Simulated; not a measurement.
## From Na2Te to Cu2Te

System: Na2Te (Fm-3m, 3 atoms in the cell).
Method of the first run: DFT PBEsol, scalar-relativistic, plane waves, PAW, no spin polarisation.
System of the second run: Cu2Te (Fm-3m, 3 atoms in the cell).

On the first run: The structure derives from an entry of the Crystallography Open Database. On the second run: The structure was made by swapping elements on the sites of another compound; it need not be a known phase. It belongs to a series of runs on one base structure; here: Na -> Cu on all its sites. Text and figures count atoms from 1; the logs count them from 0 in places.

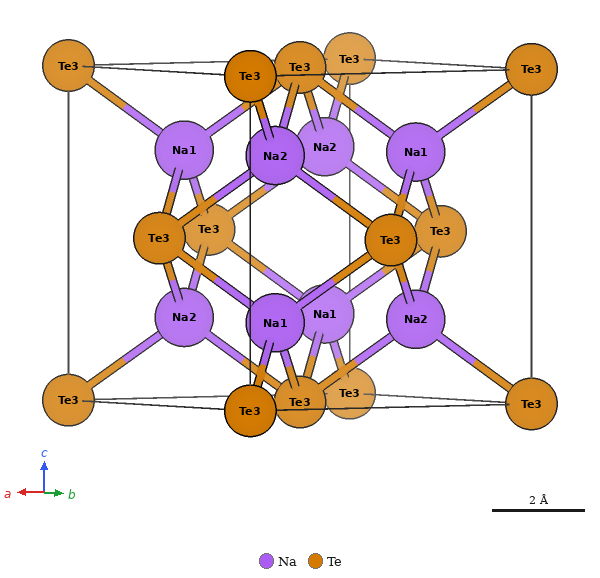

The structure (ball-and-stick view of the cell 4 times as large as that of the calculation, set on its symmetry axes, seen at an oblique angle; atoms are numbered from 1 in the order of the input). An atom can appear more than once, as a periodic image. Near neighbours in the periodic cell (some may lie outside the picture): Na has 4 Te at 3.17 Å; Te has 8 Na at 3.17 Å.

### Input file, the first run
```yaml
crystal:
  lattice:
    - [0.0, 3.657, 3.657]
    - [3.657, 0.0, 3.657]
    - [3.657, 3.657, 0.0]
  atoms:
    - { symbol: Na, position: [0.25, 0.25, 0.25] }
    - { symbol: Na, position: [0.75, 0.75, 0.75] }
    - { symbol: Te, position: [0.0, 0.0, 0.0] }
basis:
  ecutwfc: 420
kpoints:
  mp_grid: { grid: [4, 4, 4] }
hamiltonian:
  xc: pbesol
scf:
  occupations: { method: gaussian, width: 0.1 }
output:
  forces: true
  stress: true
  eigenvalues: true
```

Command:
```bash
dft run input.yaml --threads 1 --pin off --max-ram 2560MiB --backend cpu --events-out ev --progress --plain --runs-dir out
```

Hardware: 1 thread of Arm Neoverse V1, 24 GiB of memory available, shared host.

### Output, shortened to warnings, some set-up lines, iterations and results (the first run)
```
Basis set: ecut = 420 eV, 1917 PW (Γ), exchange–correlation on 72×72×72 points (8 copies of the dense FFT grid, shifted against one another)
Symmetry: 48 space group operations
k-points: 8 of 64
Initial density: superposition of atomic densities (neutral atoms: chi_scale 0, normalization atom), corrected by the library's trained network
[...]
SCF iter   1: F=—  HF=-9855.950927 eV  |F-HF|=—  |Δ(HF+E_count)|=         —  Δρ=2.02e-3  dr2=3.20e-3  ethr=1.77e-3  ⟨swp⟩=5.9  Hψ=773  notcnv=0
SCF iter   2: F=—  HF=-9855.948078 eV  |F-HF|=—  |Δ(HF+E_count)|=   2.85e-3  Δρ=6.89e-4  dr2=2.62e-4  ethr=9.41e-6  ⟨swp⟩=2.0  Hψ=368  notcnv=0
SCF iter   3: F=—  HF=-9855.948128 eV  |F-HF|=—  |Δ(HF+E_count)|=   4.98e-5  Δρ=1.78e-4  dr2=2.60e-5  ethr=7.72e-7  ⟨swp⟩=2.8  Hψ=302  notcnv=0
SCF iter   4: F=—  HF=-9855.948180 eV  |F-HF|=—  |Δ(HF+E_count)|=   5.21e-5  Δρ=4.43e-5  dr2=1.06e-6  ethr=7.65e-8  ⟨swp⟩=2.9  Hψ=294  notcnv=0
SCF iter   5: F=-9855.948180 eV  HF=-9855.948180 eV  |F-HF|=2.01e-8  |Δ(HF+E_count)|=   8.77e-9  Δρ=3.19e-6  dr2=9.10e-9  ethr=3.11e-9  ⟨swp⟩=2.0  Hψ=304  notcnv=0
SCF iter   6: F=-9855.948180 eV  HF=-9855.948180 eV  |F-HF|=2.22e-10  |Δ(HF+E_count)|=   2.38e-8  Δρ=6.36e-7  dr2=1.79e-10  ethr=2.68e-11  ⟨swp⟩=2.4  Hψ=599  notcnv=0
SCF 1 converged in 6 iterations: F = -9855.948180 eV  dr2 = 1.79e-10
SCF converged after 6 iterations
Free energy (F): -9855.948180 eV
Harris-Foulkes:  -9855.948180 eV  (|F-HF|=2.22e-10)
Internal energy: -9855.948180 eV  (E = F + TS)
E sigma→0 (E₀):  -9855.948180 eV
Fermi energy:    3.629957 eV
--- Per-component energies (eV) ---
  E_band       = -754.947723
  E_kinetic    = 423.037963
  E_local      = -4353.241171  (includes V_loc(G=0)·N_el)
  E_nonlocal   = -75.521414
  E_hartree    = 1957.128500
  E_xc         = -200.454760
  E_vxc        = -203.914829  (∫ρ·V_xc dr)
  E_paw        = -5092.341485  (= ΣΔE_a)
  E_vpaw       = -459.565679  (= ΣTr[D̂ρ^β])
  E_aug_tail   = -0.000189  (compensation charges beyond the density's cutoff)
  E_ewald      = -2515.039828
  E_core_change = 0.484203  (= ΣΔE_core)
  E_smearing   = -0.000000  (= −TS)
  E_closure    = 0.000000  (closes the sum)
  Σ components = -9855.948180   (vs F -9855.948180, Δ=0.00e0)
--- Forces (eV/Å), atoms counted from 1 ---
  atom   1  Na     0.00000000    -0.00000000    -0.00000000
  atom   2  Na     0.00000000    -0.00000000     0.00000000
  atom   3  Te    -0.00000000     0.00000000     0.00000000
  max |Σ_I F_I| component: 1.62e-17 eV/Å
--- Stress (GPa, compression-positive) ---
       -0.503890      -0.000000       0.000000
        0.000000      -0.503890       0.000000
       -0.000000      -0.000000      -0.503890
  P = ⅓ Tr σ = -0.5039 GPa (-5.039 kbar)
```

For the second run the input was changed thus:
```diff
-    - [0.0, 3.657, 3.657]
-    - [3.657, 0.0, 3.657]
-    - [3.657, 3.657, 0.0]
+    - [0.0, 3.2563911316, 3.2563911316]
+    - [3.2563911316, 0.0, 3.2563911316]
+    - [3.2563911316, 3.2563911316, 0.0]
-    - { symbol: Na, position: [0.25, 0.25, 0.25] }
-    - { symbol: Na, position: [0.75, 0.75, 0.75] }
+    - { symbol: Cu, position: [0.25, 0.25, 0.25] }
+    - { symbol: Cu, position: [0.75, 0.75, 0.75] }
-  mp_grid: { grid: [4, 4, 4] }
+  mp_grid: { grid: [6, 6, 6] }
```

How does the second run compare with the first run?

The total energies belong to different systems, so their difference says nothing on which is more stable or more accurate. The gap of 1.95 eV on the mesh closes. The pressure goes from −0.50 to −10.69 GPa. The volume per atom goes from 32.60 to 23.02 Å³. The SCF takes 7 iterations against 6. The irreducible k-points go from 8 to 16. The plane waves at Γ go from 1917 to 1363.

### Output, shortened to warnings, some set-up lines, iterations and results (the second run)
```
Basis set: ecut = 420 eV, 1363 PW (Γ), exchange–correlation on 64×64×64 points (8 copies of the dense FFT grid, shifted against one another)
Symmetry: 48 space group operations
k-points: 16 of 216
Initial density: superposition of atomic densities (neutral atoms: chi_scale 0, normalization atom), corrected by the library's trained network
[...]
SCF iter   1: F=—  HF=-20078.016332 eV  |F-HF|=—  |Δ(HF+E_count)|=         —  Δρ=1.23e-2  dr2=6.12e-2  ethr=1.77e-3  ⟨swp⟩=5.3  Hψ=2013  notcnv=0
SCF iter   2: F=—  HF=-20078.071648 eV  |F-HF|=—  |Δ(HF+E_count)|=   5.53e-2  Δρ=2.62e-2  dr2=2.57e-1  ethr=1.13e-4  ⟨swp⟩=2.0  Hψ=1161  notcnv=0  defer=23
SCF iter   3: F=—  HF=-20078.004087 eV  |F-HF|=—  |Δ(HF+E_count)|=   6.76e-2  Δρ=1.04e-3  dr2=5.58e-4  ethr=1.13e-4  ⟨swp⟩=2.0  Hψ=1010  notcnv=0  defer=23
SCF iter   4: F=—  HF=-20078.004261 eV  |F-HF|=—  |Δ(HF+E_count)|=   1.74e-4  Δρ=3.53e-4  dr2=7.91e-5  ethr=1.03e-6  ⟨swp⟩=2.0  Hψ=838  notcnv=0  defer=6
SCF iter   5: F=—  HF=-20078.004243 eV  |F-HF|=—  |Δ(HF+E_count)|=   1.76e-5  Δρ=6.64e-5  dr2=2.92e-6  ethr=1.46e-7  ⟨swp⟩=2.1  Hψ=736  notcnv=0  defer=6
SCF iter   6: F=—  HF=-20078.004246 eV  |F-HF|=—  |Δ(HF+E_count)|=   2.87e-6  Δρ=2.80e-5  dr2=3.18e-7  ethr=5.40e-9  ⟨swp⟩=2.0  Hψ=717  notcnv=0  defer=6
SCF iter   7: F=-20078.004246 eV  HF=-20078.004246 eV  |F-HF|=3.89e-8  |Δ(HF+E_count)|=   1.96e-8  Δρ=1.22e-5  dr2=6.37e-8  ethr=1.85e-10  ⟨swp⟩=7.2  Hψ=2081  notcnv=0
SCF 1 converged in 7 iterations: F = -20078.004246 eV  dr2 = 6.37e-8
SCF converged after 7 iterations
Free energy (F): -20078.004246 eV
Harris-Foulkes:  -20078.004246 eV  (|F-HF|=3.89e-8)
Internal energy: -20077.999821 eV  (E = F + TS)
E sigma→0 (E₀):  -20078.002034 eV
Entropy (-TS):   -0.004425 eV (-1.475 meV/atom)
Fermi energy:    9.410814 eV
--- Per-component energies (eV) ---
  E_band       = -1228.790343
  E_kinetic    = 777.913217
  E_local      = -11736.999132  (includes V_loc(G=0)·N_el)
  E_nonlocal   = 502.666967
  E_hartree    = 5439.618937
  E_xc         = -294.537495
  E_vxc        = -325.875940  (∫ρ·V_xc dr)
  E_paw        = -7862.622781  (= ΣΔE_a)
  E_vpaw       = -1325.699059  (= ΣTr[D̂ρ^β])
  E_aug_tail   = 0.000253  (compensation charges beyond the density's cutoff)
  E_ewald      = -6904.827006
  E_core_change = 0.787220  (= ΣΔE_core)
  E_smearing   = -0.004425  (= −TS)
  E_closure    = 0.000000  (closes the sum)
  Σ components = -20078.004246   (vs F -20078.004246, Δ=0.00e0)
--- Forces (eV/Å), atoms counted from 1 ---
  atom   1  Cu    -0.00000000    -0.00000000     0.00000000
  atom   2  Cu     0.00000000    -0.00000000     0.00000000
  atom   3  Te    -0.00000000     0.00000000    -0.00000000
  max |Σ_I F_I| component: 3.01e-17 eV/Å
--- Stress (GPa, compression-positive) ---
      -10.689766      -0.000000      -0.000000
       -0.000000     -10.689766       0.000000
        0.000000       0.000000     -10.689766
  P = ⅓ Tr σ = -10.6898 GPa (-106.898 kbar)
```

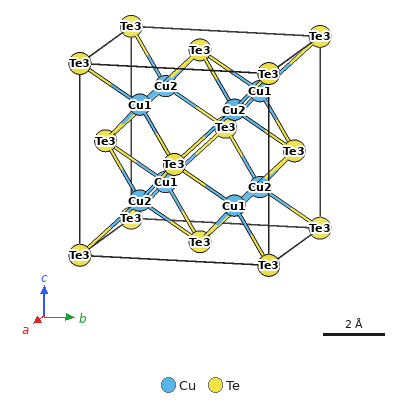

The input structure of the second run (ball-and-stick view of the cell 4 times as large as that of the calculation, set on its symmetry axes, seen slightly off an axis; atoms are numbered from 1 in the order of the input). An atom can appear more than once, as a periodic image.

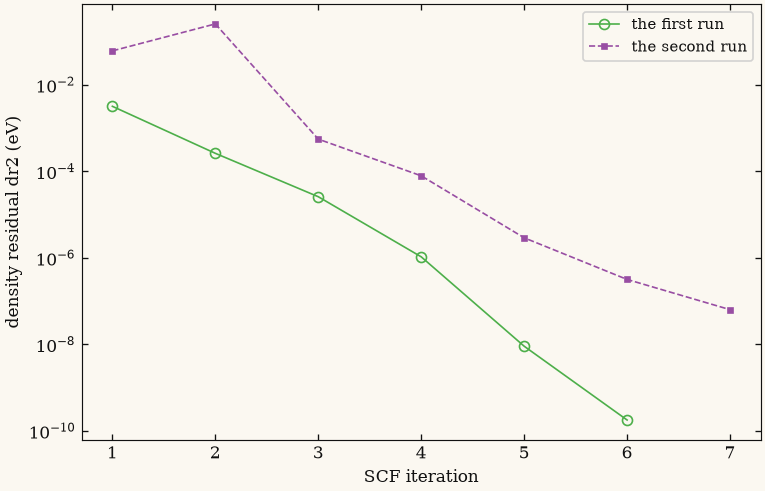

Convergence of the two runs: density residual dr2 against the SCF iteration. The first run takes 6 iterations in all, and the second run takes 7.

### The two runs side by side

```csv
quantity,the first run,the second run
outcome,converged,converged
free energy per atom (eV),−3285.3161,−6692.6681
"energy per atom, smearing taken to zero (eV)",−3285.3161,−6692.6673
gap on the mesh (eV),1.95,0.00
pressure (GPa),−0.50,−10.69
volume per atom (Å³),32.60,23.02
largest force (eV/Å),0.000,0.000
SCF iterations,6,7
irreducible k-points,8,16
plane waves at Γ,1917,1363
wall time (shared host),1.3 s,2.5 s
```

For the second run: The cell is under a tension of 10.7 GPa at this level, so it is not at its volume of zero pressure.
